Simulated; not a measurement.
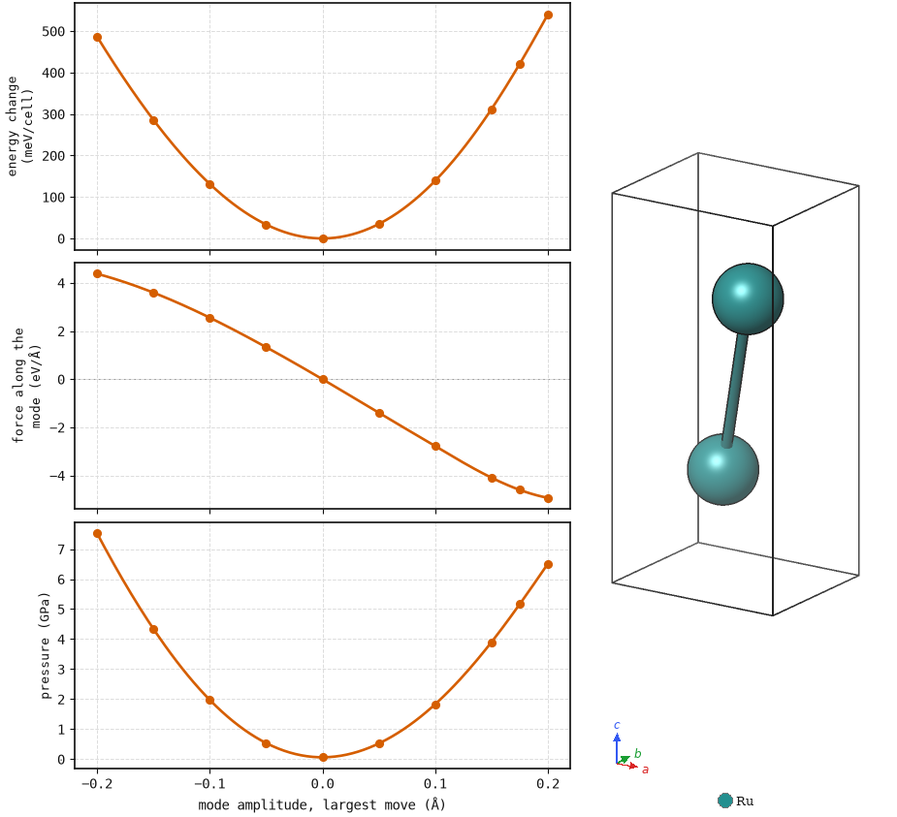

The figure shows the energy change, force along the mode and pressure against mode amplitude for Ru, space group P6_3/mmc (No. 194). The cell is drawn beside the plot.

The given structure:
```
CELL_PARAMETERS angstrom
2.72003 0.00000 0.00000
-1.36001 2.35561 0.00000
0.00000 0.00000 4.29677
ATOMIC_POSITIONS crystal
Ru 0.33333 0.66667 0.25000
Ru 0.66667 0.33333 0.75000
```

Displacement pattern for amplitude 1 (x, y, z for each atom, in the order of the cell):
| atom | x | y | z |
| --- | --- | --- | --- |
| Ru1 | 0.71 | 0.71 | 0.00 |
| Ru2 | −0.71 | −0.71 | 0.00 |

Calculation: a normal mode of the cell frozen into a crystal at growing amplitude, by plane-wave density functional theory with PAW datasets, free energies less that of the undisturbed cell, pressure positive in compression; scalar-relativistic. Level: PBE, no spin polarisation.

wave cutoff 420 eV; k mesh 24×24×14; occupations Gaussian; smearing width 0.15 eV; k shift (0, 0, 0) (mesh steps); start relaxed.

Is the given structure stable along this path?

Answer. Yes: the energy rises on both sides of the starting structure, which is therefore a minimum along this path.

What does the force along the mode do across the range?

Answer. It falls from 4.38 eV/Å at mode amplitude −0.200 Å to −4.93 eV/Å at 0.200 Å, and changes sign near 0.000 Å.

Read off the course of the pressure.

Answer. It goes from 7.529 GPa at mode amplitude −0.200 Å to 6.511 GPa at 0.200 Å, not monotonically, with a low of 0.062 GPa at 0.000 Å.

Cost: 10 of the runs behind this (PBE single point; inputs of 2 atoms) needed 17 to 28 s of wall time each (median 22 s), on 1 to 2 threads of Intel Xeon at 2.5 GHz (Skylake/Cascade Lake) or virtual AMD Turin (Zen 5). Launch command of the longest: `dft run input.yaml --threads 2 --pin off --max-ram 5120MiB --backend cpu --events-out ev --progress --plain --runs-dir out`. The hosts were shared with other jobs. The program was a development build.
